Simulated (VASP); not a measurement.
This input was run:

POSCAR:
```
BN
1.0
    1.2511217832      0.7223354983      3.3729344033
   -1.2511217832      0.7223354983      3.3729344033
    0.0000000000     -1.4446709966      3.3729344033
N B
1 1
Direct
    0.6672382000      0.6672382000      0.6672382000
    0.0003288000      0.0003288000      0.0003288000
```

INCAR.step1:
```
SYSTEM = BN
ALGO = Normal
EDIFF = 1E-7
ENCUT = 600
GGA = PE
ISIF = 2
ISMEAR = -1
LASPH = .True.
LCHARG = .True.
LREAL = .False.
LWAVE = .False.
NBANDS = 11
NELM = 80
PREC = Accurate
SIGMA = 0.05
```

KPOINTS.step1:
```
k-points
0
Gamma
  12 12 12
  0 0 0
```

INCAR.step2:
```
SYSTEM = BN
ALGO = Normal
EDIFF = 1E-7
ENCUT = 600
GGA = PE
ICHARG = 11
ISIF = 2
ISMEAR = 0
LASPH = .True.
LCHARG = .False.
LREAL = .False.
LWAVE = .False.
NBANDS = 11
NELM = 80
PREC = Accurate
SIGMA = 0.05
```

KPOINTS.step2:
```
path GLB1,BZGX,QFP1Z,LP
20
line-mode
reciprocal
 0.0000000000  0.0000000000  0.0000000000  G
 0.5000000000  0.0000000000  0.0000000000  L

 0.5000000000  0.0000000000  0.0000000000  L
 0.5000000000  0.1972419765 -0.1972419765  B1

 0.8027580235  0.5000000000  0.1972419765  B
 0.5000000000  0.5000000000  0.5000000000  Z

 0.5000000000  0.5000000000  0.5000000000  Z
 0.0000000000  0.0000000000  0.0000000000  G

 0.0000000000  0.0000000000  0.0000000000  G
 0.3486209883  0.0000000000 -0.3486209883  X

 0.6513790117  0.3486209883  0.0000000000  Q
 0.5000000000  0.5000000000  0.0000000000  F

 0.5000000000  0.5000000000  0.0000000000  F
 0.6513790117  0.6513790117  0.1972419765  P1

 0.6513790117  0.6513790117  0.1972419765  P1
 0.5000000000  0.5000000000  0.5000000000  Z

 0.5000000000  0.0000000000  0.0000000000  L
 0.8027580235  0.3486209883  0.3486209883  P
```

System: BN, space group R3m (No. 160), 2 atoms in the primitive cell.

VASP 6.6.1; PBE, VASP PAW PBE potentials, release 64 (N_GW, B_GW), no spin polarisation, no spin-orbit coupling, 12×12×12 k mesh, 600 eV cutoff, Fermi-Dirac smearing of 0.05 eV.

Predict the main features of the band structure. The path is Γ–L–B1|B–Z–Γ–X|Q–F–P1–Z|L–P.

The bands leave a gap. The gap along this path is 4.23 eV and indirect, from the valence-band top between Γ and X to the conduction-band bottom at F; the smallest direct gap is 4.71 eV, between Γ and X. The direct gaps are 6.50 eV at P, 5.90 eV at L and 5.46 eV at F.

LDA, GGA and most meta-GGA functionals understate gaps. The usual form of BN is layered hexagonal. In reduced coordinates of the cell that was run, L is (0.5, 0, 0), B1 is (0.5, 0.197, −0.197), B is (0.803, 0.5, 0.197), Z is (0.5, 0.5, 0.5), X is (0.349, 0, −0.349), Q is (0.651, 0.349, 0), F is (0.5, 0.5, 0), P1 is (0.651, 0.651, 0.197) and P is (0.803, 0.349, 0.349).

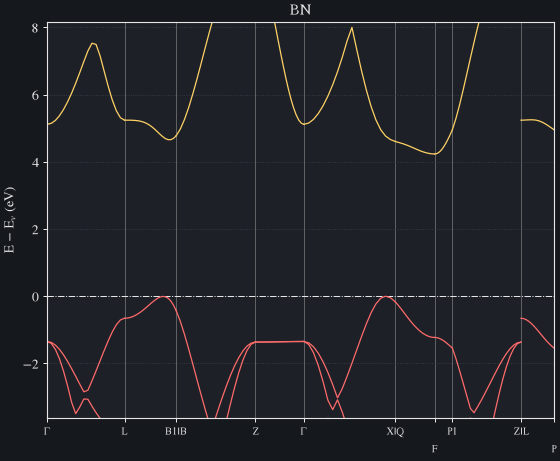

Band structure. Energies are counted from the top of the valence band.

The PBE band structure behind this (2 atoms in its input) took 1.7 min on one MPI rank of Intel Xeon Platinum 8259CL (Skylake/Cascade Lake). Launch command: `mpirun -np 1 vasp_std > vasp.out`. The host was shared, so the time is rough.
